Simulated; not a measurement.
Band edges of InCl (space group Cmcm, No. 63).

The calculation's input:

```yaml
crystal:
  lattice:
    - [2.16343599, -6.10763665, 0.0]
    - [2.16343599, 6.10763665, 0.0]
    - [0.0, 0.0, 4.43369647]
  atoms:
    - { symbol: In, position: [0.39030126, 0.60969874, 0.75] }
    - { symbol: In, position: [0.60969874, 0.39030126, 0.25] }
    - { symbol: Cl, position: [0.8404269, 0.1595731, 0.25] }
    - { symbol: Cl, position: [0.1595731, 0.8404269, 0.75] }
basis:
  ecutwfc: 420
kpoints:
  mp_grid: { grid: [10, 10, 10] }
hamiltonian:
  xc: pbesol
scf:
  occupations: { method: gaussian, width: 0.05 }
output:
  forces: true
  eigenvalues: true
  eigenstates:
    nscf_kmesh: { grid: [20, 20, 18] }
    top_band: c6
    de_dk: true
    localisation: true
  stress: true
checkpoint:
  write: ck
  compress: false
  write_wavefunctions: false
  write_every: 100000
```

Launched as:

```sh
dft run input.yaml --threads 1 --pin off --max-ram 3072MiB --backend cpu --events-out ev --progress --plain --runs-dir out
```

The program printed:

```
Warning: RAYON_NUM_THREADS=1 ignored (pool sized by the plan → 1); use --threads N
Engine: dft, aarch64-unknown-linux-gnu
Pseudopotentials: kind: paw
Pseudopotential: In, paw, valence charge 13, recommended cutoff 420 eV (normal), In.paw
Pseudopotential: Cl, paw, valence charge 7, recommended cutoff 420 eV (normal), Cl.paw
Functional definition: PBEsol
  exchange = pbesol_x
  correlation = pbesol_c
Crystal: 4 atoms, lattice volume = 117.169 Å³
Basis set: ecut = 420 eV, 2269 PW (Γ), exchange–correlation on 90×90×60 points (8 copies of the dense FFT grid, shifted against one another)
Bands: 24, of which v1, the nominal top of the filled ones, is band 20 counted from 1 (19 counted from 0)
Symmetry: 8 space group operations
Space group: Cmcm (ITA 63), of the structure as read, at distance tolerance 4.9e-5 Å
k-points: 186 of 1000
Non-local potential: In, projectors of the file, l = 0: 2, l = 1: 2, l = 2: 2, l = 3: 2
Non-local potential: Cl, projectors of the file, l = 0: 2, l = 1: 2, l = 2: 2
PAW form: soft (Blöchl's): semilocal exchange-correlation on the pseudo side does not see the compensation charge
PAW frozen core: In, regenerated for the run's functional, and the local potential with it (the file was generated under x = pbe(κ = 0.804, μ = 0.2195149727645171), c = pbe(β = 0.06672455060314922))
PAW frozen core: Cl, regenerated for the run's functional, and the local potential with it (the file was generated under x = pbe(κ = 0.804, μ = 0.2195149727645171), c = pbe(β = 0.06672455060314922))
PAW one-centre angular grid: In, 590 points (default); XC on 64 Gauss nodes
PAW one-centre angular grid: Cl, 110 points (default); XC on 64 Gauss nodes
Initial density: superposition of atomic densities (neutral atoms: chi_scale 0, normalization atom), corrected by the library's trained network
Initial wavefunctions: pseudopotential atomic-orbital guess
Functional: x = pbesol(κ = 0.804, μ = 0.12345679012345678), c = pbesol(β = 0.046)
SCF iter   1: F=—  HF=-13175.499523 eV  |F-HF|=—  |Δ(HF+E_count)|=         —  Δρ=4.53e-3  dr2=3.77e-2  ethr=1.77e-3  ⟨swp⟩=6.5  Hψ=20407  notcnv=0
SCF iter   2: F=—  HF=-13175.485478 eV  |F-HF|=—  |Δ(HF+E_count)|=   1.40e-2  Δρ=1.58e-3  dr2=3.94e-3  ethr=9.44e-5  ⟨swp⟩=2.2  Hψ=7657  notcnv=0
SCF iter   3: F=—  HF=-13175.484591 eV  |F-HF|=—  |Δ(HF+E_count)|=   8.87e-4  Δρ=4.95e-4  dr2=2.48e-4  ethr=9.85e-6  ⟨swp⟩=2.0  Hψ=7821  notcnv=0
SCF iter   4: F=—  HF=-13175.484639 eV  |F-HF|=—  |Δ(HF+E_count)|=   4.83e-5  Δρ=1.75e-4  dr2=4.69e-5  ethr=6.21e-7  ⟨swp⟩=2.3  Hψ=7860  notcnv=0
SCF iter   5: F=—  HF=-13175.484662 eV  |F-HF|=—  |Δ(HF+E_count)|=   2.21e-5  Δρ=3.55e-5  dr2=2.41e-6  ethr=1.17e-7  ⟨swp⟩=2.2  Hψ=6371  notcnv=0
SCF iter   6: F=—  HF=-13175.484664 eV  |F-HF|=—  |Δ(HF+E_count)|=   2.48e-6  Δρ=9.41e-6  dr2=1.66e-7  ethr=6.03e-9  ⟨swp⟩=2.0  Hψ=8184  notcnv=0
SCF iter   7: F=—  HF=-13175.484664 eV  |F-HF|=—  |Δ(HF+E_count)|=   1.12e-7  Δρ=2.48e-6  dr2=6.79e-9  ethr=4.16e-10  ⟨swp⟩=2.6  Hψ=7248  notcnv=0
SCF iter   8: F=—  HF=-13175.484664 eV  |F-HF|=—  |Δ(HF+E_count)|=   3.70e-9  Δρ=8.38e-7  dr2=8.59e-10  ethr=1.70e-11  ⟨swp⟩=2.0  Hψ=7816  notcnv=0
SCF iter   9: F=—  HF=-13175.484664 eV  |F-HF|=—  |Δ(HF+E_count)|=  3.64e-11  Δρ=1.72e-7  dr2=4.23e-11  ethr=2.15e-12  ⟨swp⟩=2.0  Hψ=7812  notcnv=0
SCF iter  10: F=-13175.484664 eV  HF=-13175.484664 eV  |F-HF|=3.64e-12  |Δ(HF+E_count)|=  1.82e-11  Δρ=4.51e-8  dr2=3.03e-12  ethr=1.00e-12  ⟨swp⟩=5.8  Hψ=20560  notcnv=0
SCF 1 converged in 10 iterations: F = -13175.484664 eV  dr2 = 3.03e-12
  greatest PAW one-centre occupation: 0.984 electrons in one spin orbital (limit 2), on the In atom at site 1 (counted from 0), in its partial waves of l = 2
NSCF: frozen V_eff on 1110 k-points
SCF converged after 10 iterations
Free energy (F): -13175.484664 eV
Harris-Foulkes:  -13175.484664 eV  (|F-HF|=3.64e-12)
Internal energy: -13175.484664 eV  (E = F + TS)
E sigma→0 (E₀):  -13175.484664 eV
Fermi energy:    5.772590 eV
--- Per-component energies (eV) ---
  E_band       = -182.368159
  E_kinetic    = 797.851057
  E_local      = -3047.285769  (includes V_loc(G=0)·N_el)
  E_nonlocal   = 792.574721
  E_hartree    = 1149.234693
  E_xc         = -639.026631
  E_vxc        = -441.546641  (∫ρ·V_xc dr)
  E_paw        = -9440.695026  (= ΣΔE_a)
  E_vpaw       = -582.431170  (= ΣTr[D̂ρ^β])
  E_aug_tail   = 0.000239  (compensation charges beyond the density's cutoff)
  E_ewald      = -2788.766617
  E_core_change = 0.628669  (= ΣΔE_core)
  E_smearing   = -0.000000  (= −TS)
  E_closure    = -0.000000  (closes the sum)
  Σ components = -13175.484664   (vs F -13175.484664, Δ=0.00e0)
--- Forces (eV/Å), atoms counted from 1 ---
  atom   1  In     0.00000000     0.06438303     0.00000000
  atom   2  In    -0.00000000    -0.06438303     0.00000000
  atom   3  Cl     0.00000000    -0.05591131     0.00000000
  atom   4  Cl    -0.00000000     0.05591131     0.00000000
  max |Σ_I F_I| component: 1.39e-17 eV/Å
--- Stress (GPa, compression-positive) ---
       -1.232775      -0.000000       0.000000
       -0.000000      -0.971884      -0.000000
        0.000000      -0.000000      -1.281587
  P = ⅓ Tr σ = -1.1621 GPa (-11.621 kbar)
--- Band table (eV; the first three rows and the last of 186) ---
  k-point 0: bands = ["-10.0460", "-9.8010", "-8.7254", "-8.7133", "-8.6808", "-8.6663", "-8.6531", "-8.6448", "-8.6266", "-8.6255", "-8.5576", "-8.4196", "0.4858", "0.8643", "1.0581", "1.4469", "1.7048", "2.2648", "2.3406", "4.2042", "8.6190", "9.3599", "9.3861", "10.0193"]
  k-point 1: bands = ["-10.0319", "-9.7984", "-8.7247", "-8.7124", "-8.6782", "-8.6691", "-8.6578", "-8.6412", "-8.6253", "-8.6249", "-8.5598", "-8.4263", "0.4869", "0.6445", "0.9464", "1.6221", "1.7388", "2.2789", "2.5119", "4.2258", "8.7032", "8.7919", "9.2716", "10.5487"]
  k-point 2: bands = ["-9.9927", "-9.7933", "-8.7225", "-8.7103", "-8.6754", "-8.6711", "-8.6660", "-8.6361", "-8.6235", "-8.6227", "-8.5646", "-8.4456", "0.2943", "0.3584", "0.8971", "1.8343", "1.8378", "2.3115", "2.8765", "4.2790", "8.0243", "8.9349", "9.0671", "9.6013"]
  k-point 185: bands = ["-9.8122", "-9.8122", "-8.6857", "-8.6857", "-8.6764", "-8.6764", "-8.6323", "-8.6323", "-8.6283", "-8.6283", "-8.5961", "-8.5961", "-0.5735", "-0.5735", "2.2215", "2.2215", "2.3132", "2.3132", "4.0996", "4.0996", "6.9385", "6.9385", "9.2914", "9.2914"]
--- Fermi surface from the table of eigenstates not read: on its mesh, or on one of the eight of every second point, the electrons fill whole bands (an insulator's do; a metal wants a denser output.eigenstates.nscf_kmesh) ---
```

Level of theory: DFT PBEsol, scalar-relativistic, plane waves, PAW; levels and slopes on a dense k mesh at the converged density. No spin polarisation. k mesh for the levels: 20×20×18. Cell and positions as given, without relaxation. The cell comes from a database of computed structures, not from a measurement.

Masses come from a second pass at points close to the extrema; at the energies drawn a band may no longer be parabolic.

The gap is indirect, 1.04 eV at this level of theory, which underestimates gaps and can reorder valleys that lie close.

Valence band: two equivalent maxima on the Σ₀–Γ line, principal masses 0.23, 0.36 and 1.12 mₑ; two equivalent maxima on the T–Y line, 0.55 eV below the edge, principal masses 0.20, 0.73 and 0.89 mₑ. Band 20 forms the valence edge. The surfaces also take in S, where this band lies 0.08 eV below its edge, so they needn't be separate pockets.
Conduction band: two equivalent minima on the T–Y line, principal masses 0.16, 0.37 and 0.37 mₑ; two equivalent minima on the Σ₀–Γ line, 0.11 eV above the edge, principal masses 0.32, 0.35 and 0.41 mₑ; four equivalent minima away from the named points and lines, 0.64 eV above the edge, principal masses 0.26, 0.29 and 5.13 mₑ; one minimum at Y, 1.00 eV above the edge, principal masses 0.25, 0.94 and 1.04 mₑ. Band 21 forms the conduction edge.

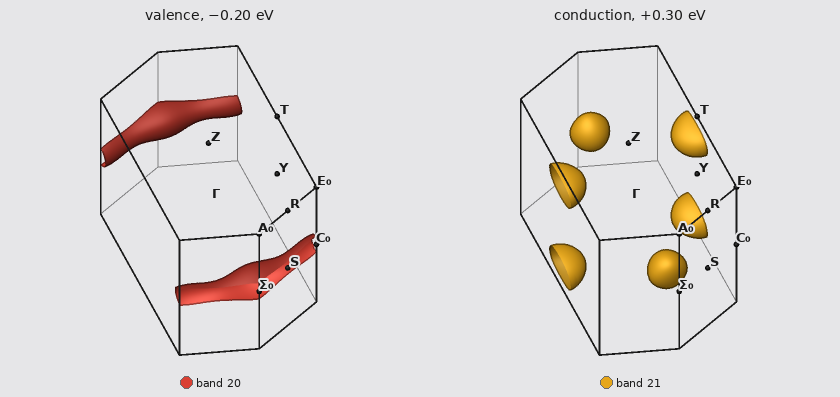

Constant-energy surfaces near the two band edges, measured from each edge.

Spin-orbit coupling, left out here, can change the gap, its kind, the place of the band edges and the masses, since the compound holds In.

Time for the whole run: 3 min on 1 thread of Arm Neoverse V1, with other jobs on the host, peak memory 1.6 GiB.
